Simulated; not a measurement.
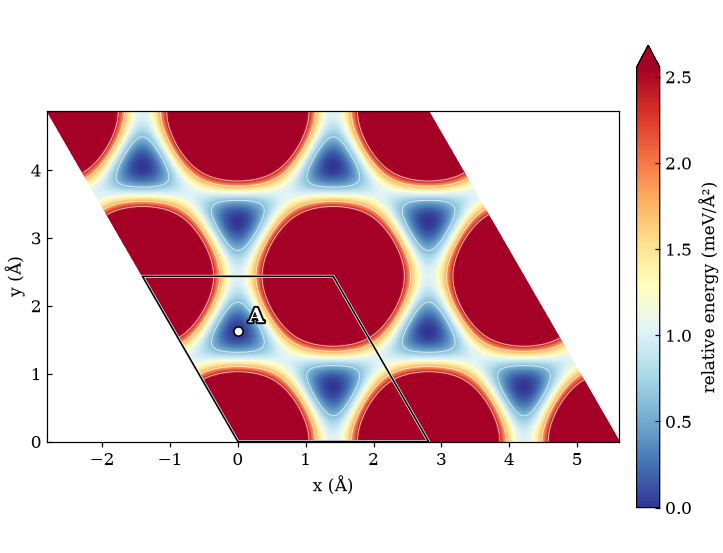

A bilayer of two NiO₂ sheets (1T type), the upper one turned by 180 degrees about the normal (6 atoms in the cell). The upper layer of a bilayer is slid over the lower one; relaxed at each slide: nothing; the origin of the map has O4 above O3; the distance between the facing planes is held at 2.55 Å. Places are given modulo a cell vector. The map is drawn in real space over the plane of the slide. Grid: 6 × 6 points; 7 points were computed and 29 follow by symmetry. Energies are in meV/Å², from the lowest grid point. At a held distance the lowest stacking need not be the one that binds best once the distance relaxes. Theory: DFT PBE+D3(BJ), scalar-relativistic, plane waves, PAW. Settings: cutoff 420 eV, k-mesh 12×12×1, gaussian smearing 0.05 eV, no spin polarisation.

In the figure: a smooth colour map with a few white contour lines, the outline of one cell of the 2 × 2 shown, one colour for all values above the top of the scale, the point A. Between grid points the surface is interpolated.

**Find the lowest pass out of the well at A.**

The easiest path leads from the well at (2/6, 4/6) of the cell vectors to a well of about the same depth at (4/6, 2/6) of the cell vectors. Its highest point lies about 1 meV/Å² above the bottom of the first well on the interpolated surface, at (3/6, 0/6) of the cell vectors. This is the barrier on the constrained surface; relaxing the other coordinates would change it.

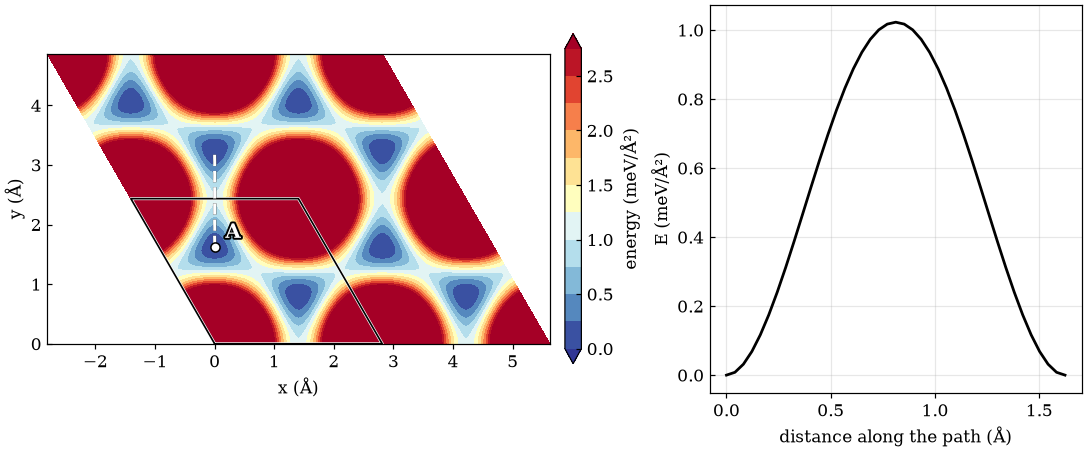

The picture shows filled contours, a line along the lowest path, the outline of one cell of the 2 × 2 shown, one colour for all values above the top of the scale, the energy along the path at the right. Between grid points the surface is interpolated.

The run behind this (6 atoms in its input) needed 8.1 min (wall time) on one thread of Arm Neoverse N1. The command was `dft run input.yaml --threads 1 --pin off --max-ram 3072MiB --backend cpu --events-out ev --progress --plain --runs-dir out`. The host was shared, so the time is rough. The program was a development build.
